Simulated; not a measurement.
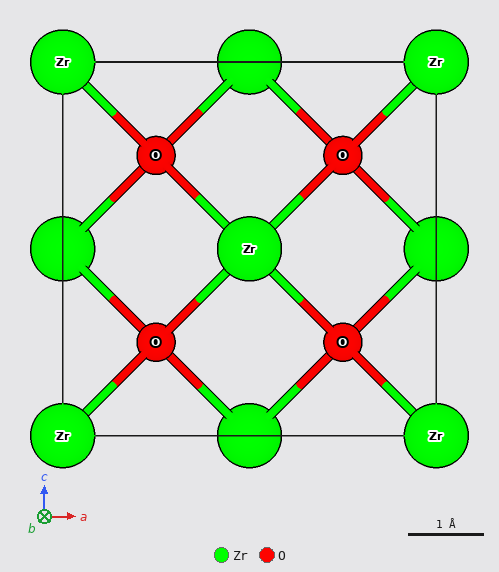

This is the input geometry for a relaxation of solid ZrO$_{2}$ (set up in Fm-3m). Style: ball-and-stick. Shown: the conventional cell (4 times the calculation's cell), along the b axis. Lengths and directions refer to the drawn axes.

Case: relaxed at 18 GPa.

Level of theory: DFT PBEsol, scalar-relativistic, plane waves, PAW.

Input
```yaml
crystal:
  lattice:
    - [0.0, 2.5101867467, 2.5101867467]
    - [2.5101867467, 0.0, 2.5101867467]
    - [2.5101867467, 2.5101867467, 0.0]
  atoms:
    - { symbol: Zr, position: [0.0, 0.0, 0.0] }
    - { symbol: O, position: [0.25, 0.25, 0.25] }
    - { symbol: O, position: [0.75, 0.75, 0.75] }
basis:
  ecutwfc: 420
kpoints:
  mp_grid: { grid: [8, 8, 8] }
hamiltonian:
  xc: pbesol
scf:
  occupations: { method: fixed }
output:
  forces: true
  stress: true
  eigenvalues: true
relax:
  adjacent_minimum: "off"
  f_tol: 0.001
  max_steps: 60
  cell: { stress_tol: 0.02, p_target: 18.0 }
```

Command:
```bash
dft run input.yaml --threads 1 --pin off --max-ram 3072MiB --backend cpu --events-out ev --progress --plain --runs-dir out
```

What does the optimiser find from here?

Answer. The energy rises by 28.8 meV per atom in 4 accepted moves (6 points after the start). With the target pressure of 18 GPa, the enthalpy E + pV changes by −13.1 meV per atom. All forces vanish by symmetry, so only the cell relaxes. Pressure: 7.00 GPa at the start and 18.00 GPa at the end. The SCF was repeated twice at an unchanged geometry on a basis and grid sized afresh for the cell, which shifted the energy by 1.6 meV per atom at most. No atom moves by more than 0.005 Å relative to the cell. Cell: a = b = c 5.020 → 4.960 Å (−1.2 %). Volume −3.5 %. Among the contacts that change: Zr1–O2 2.174 → 2.148 Å. The space group stays Fm-3m (No. 225).

The end point in the same view:

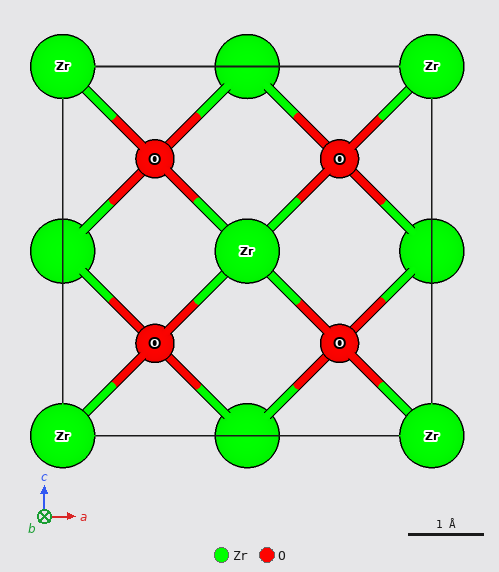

Timing: the PBEsol cell relaxation behind this (3 atoms in its input) took 3.2 s (wall time) on one thread of AMD EPYC 9R45 (Zen 5), with a peak memory of 0.36 GiB. The host was shared with other jobs. The program was a development build.
